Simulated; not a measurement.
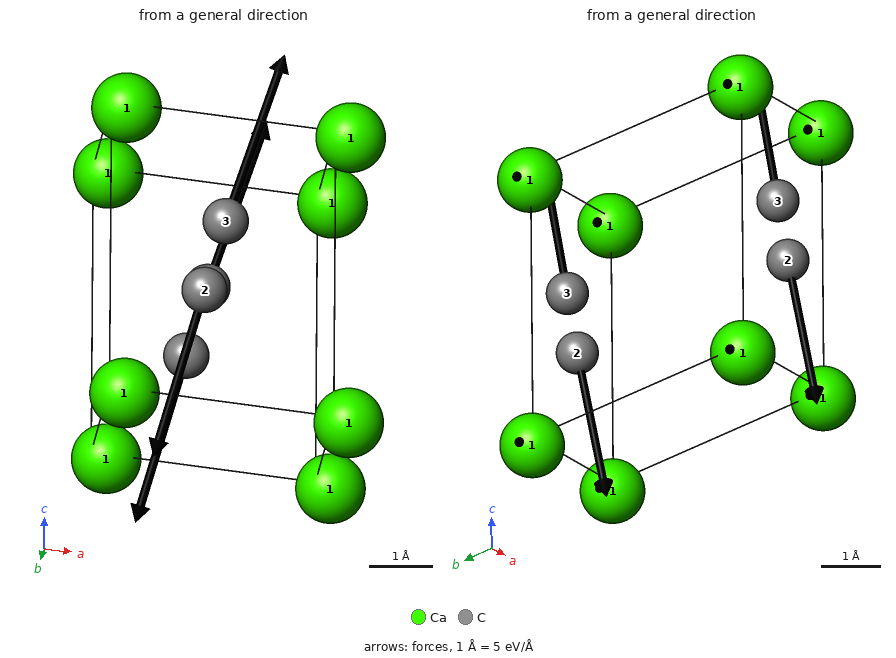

The crystal in a spheres-only representation, seen from two general directions. The edges of the cell (the run's own, in a reduced setting) are marked. The arrows are the computed forces on the atoms.

System: CaC2. Computed with an electronic-structure code, DFT PBEsol, scalar-relativistic, plane waves, PAW. Settings: plane-wave cutoff 420 eV, k-points about 0.21 Å⁻¹ apart, Gaussian smearing of 0.02 eV, no spin polarisation.

> Is this an equilibrium geometry?

No. The atoms still feel forces of up to about 12 eV/Å, far above a usual threshold of 0.01 to 0.03 eV/Å.

> Identify the atom with the maximum force.

C2 and C3, about 12 eV/Å.

Its origin is a structure listed in the Materials Project. The cell was then strained or its atoms displaced on purpose. It was run through an electronic-structure code as a DFT input.

Run time: the PBEsol single point behind this (3 atoms in its input) took 74 s of wall time on one thread (processor not recorded). The program was a development build.
